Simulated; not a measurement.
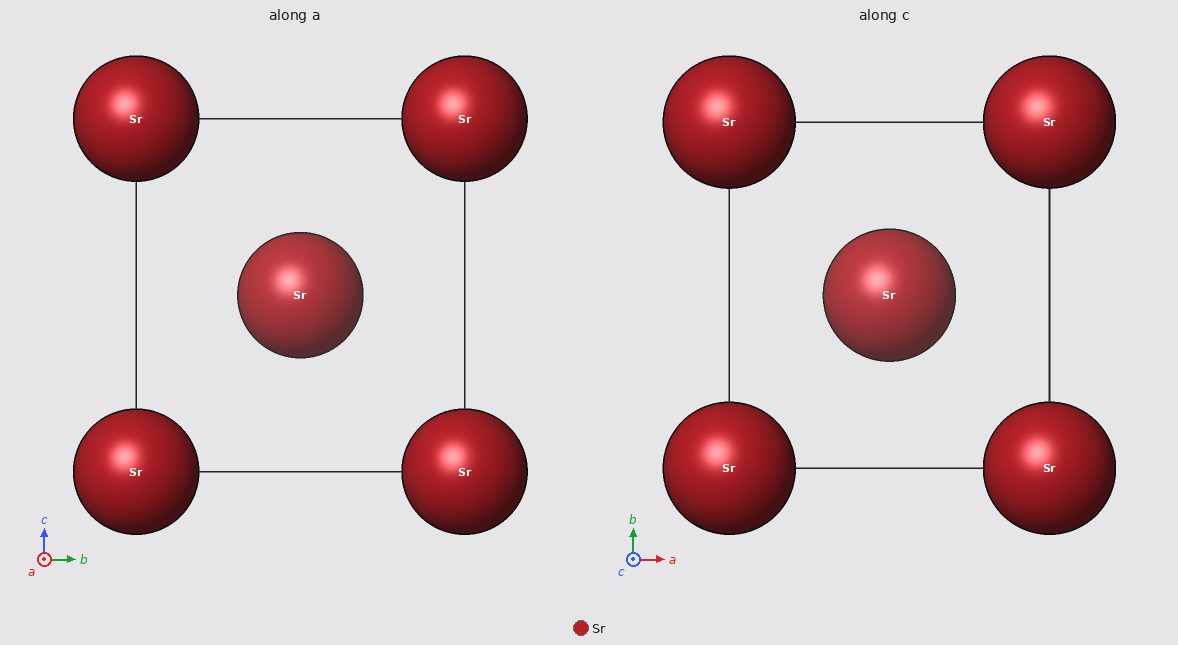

A spheres-only rendering, viewed along the a axis and along the c axis. The conventional unit cell is outlined; an atom on or near a face, edge or corner is repeated at each equivalent position.

Sr, space group Immm (No. 71), a = 4.49 Å, b = 4.85 Å, c = 5.21 Å, α = 90.00°, β = 90.00°, γ = 90.00°.

Electronic-structure method: unnamed code, DFT PBEsol, scalar-relativistic, plane waves, PAW. Parameters: a cutoff energy of 420 eV, k-points about 0.14 Å⁻¹ apart, Gaussian smearing of 0.15 eV, no spin polarisation.

Metal or not?

Answer. No gap: in this calculation bands cross the Fermi level.

Under what pressure is the structure?

Answer. The computed pressure is -1.0 GPa (stretched: it would shrink).

Starting structure: a measured structure from the Crystallography Open Database. The cell was then strained or its atoms displaced on purpose. It was the input of a calculation with the program.

The PBEsol single point behind this took 25 s (wall time) on one thread of Arm Neoverse N1, with a peak memory of 0.46 GiB. The host was shared, so the time is rough. The program was a development build.
